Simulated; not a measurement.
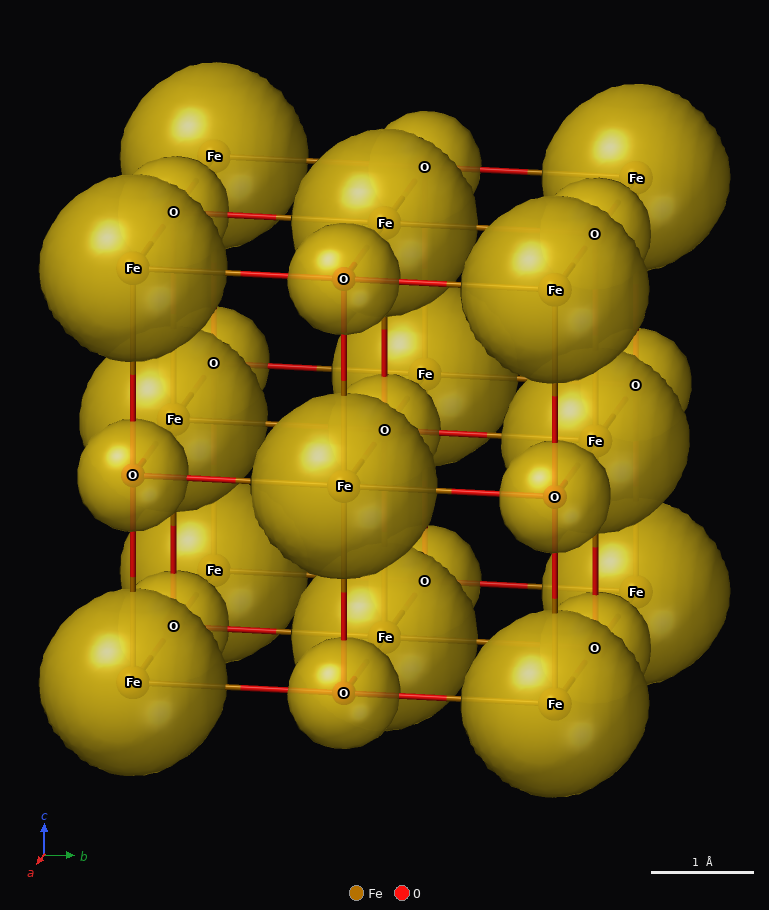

The picture shows: FeO. Isosurfaces of the spin density (up minus down) at +0.15 (yellow) and −0.15 e/Å³ (cyan), seen slightly off an axis. Sticks mark near contacts.

Space group Fm-3m; spin-polarised.

Method: DFT PBEsol, scalar-relativistic, plane waves, PAW.

The density is the valence pseudo-density of a PAW calculation; it isn't the true density close to the nuclei.

```
CELL_PARAMETERS angstrom
4.24590 0.00000 0.00000
0.00000 4.24590 0.00000
0.00000 0.00000 4.24590
ATOMIC_POSITIONS crystal
Fe 0.00000 0.50000 0.50000
Fe 0.50000 0.00000 0.50000
Fe 0.50000 0.50000 0.00000
Fe 0.00000 0.00000 0.00000
O 0.50000 0.50000 0.50000
O 0.00000 0.00000 0.50000
O 0.00000 0.50000 0.00000
O 0.50000 0.00000 0.00000
```

Describe the spin distribution.

The largest spin moments sit on Fe: +3.4 μB (×4) in one cell of 8 atoms, with smaller moments on other sites: O (up to +0.34 μB): parallel main moments, as the calculation's own cell holds one site of this kind. The cell of the calculation (2 atoms) carries 4.0 μB of net spin moment. Only one sign reaches the isovalue.

A run of the PBEsol cell relaxation behind this (2 atoms in its input) took 18 s on 2 threads of Arm Neoverse V1, with a peak memory of 0.41 GiB. Launch command: `dft run input.yaml --threads 2 --pin off --max-ram 5120MiB --backend cpu --events-out ev --progress --plain --runs-dir out`. The host was shared, and the program was a development build.
